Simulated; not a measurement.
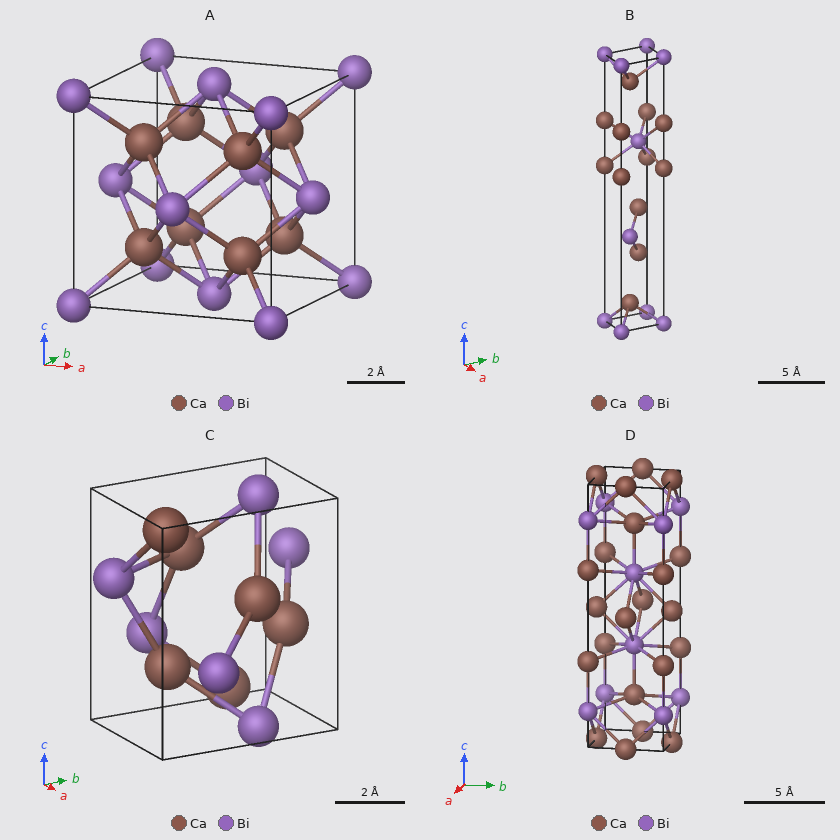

Four structures of Ca₂Bi, each relaxed to rest (conventional cells in solid outline, small ones repeated, each panel with its own scale). Method: DFT PBE, scalar-relativistic, plane waves, PAW, without spin polarisation.

> Name the structure in each panel.

A: antifluorite, Fm-3m; B: 9 atoms a cell on a rhombohedral (trigonal R) lattice, R3m; C: 9 atoms a cell on a primitive hexagonal lattice, P3_221; D: 12 atoms a cell on a body-centred tetragonal lattice, I4/mmm.

> Rank them by energy, lowest first.

D, then A (+122 meV/atom), C (+239 meV/atom) and B (+363 meV/atom), energies at zero smearing.

> Collect the results in a table.

| panel | structure | E − E(lowest) (meV/atom) | volume (Å³/atom) | gap (eV) |
| --- | --- | --- | --- | --- |
| D | I4/mmm | 0 | 33.6 | metal |
| A | Fm-3m | 122 | 36.1 | metal |
| C | P3_221 | 239 | 36.7 | metal |
| B | R3m | 363 | 42.8 | metal |

Some of these may be structure types tried for this composition rather than known phases, and the most stable form need not be among them. Gaps are taken on the k-mesh, the band path or extra points of each run.

Run times: 4 timed runs behind this (PBE cell relaxation; inputs of 3 to 9 atoms) took 20 s to 5 min of wall time each, on one thread of Intel Xeon 6975P-C (Granite Rapids) or Intel Xeon Platinum 8375C (Ice Lake). The hosts were shared with other jobs. The program was a development build.
